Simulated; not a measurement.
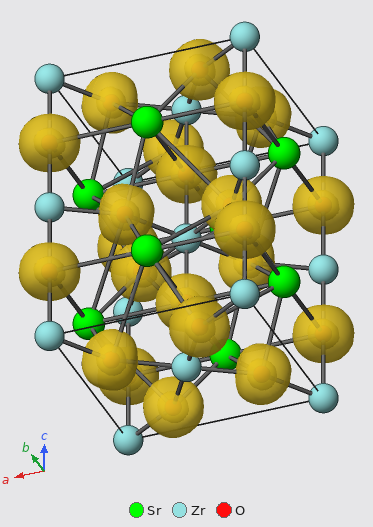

SrZrO3. Isosurface of the electron localisation function at 0.75 (yellow), seen at an oblique angle. Only the valence region is drawn (cores and ρ < 0.01 e/Å³ removed). Sticks mark near contacts.

Space group I4/mcm; a structure taken from a database or generated by program, which may or may not match a known phase.

Level of theory: DFT PBE, scalar-relativistic, plane waves, PAW.

**Where are the electrons localised?**

The ELF exceeds this value in twelve regions wrapped around O (the valence shell of each), counted in one cell of 20 atoms. Regions shared between cells count once. Profiles from the grid: Zr–O (2.10 Å): the ELF peaks at about 0.85 in the valence shell of O, 0.6 Å from its nucleus, and drops to about 0.20 between the two atoms; no shared electron pair shows on this line. Sr–O (2.63 Å): the ELF is about 0.10 at the midpoint; a closed-shell, largely ionic contact.

Timing: a run of the PBE cell relaxation behind this (10 atoms in its input) took 59 s of wall time on one thread of Intel Xeon 6975P-C (Granite Rapids), with a peak memory of 0.55 GiB. The host was shared, and the program was a development build.
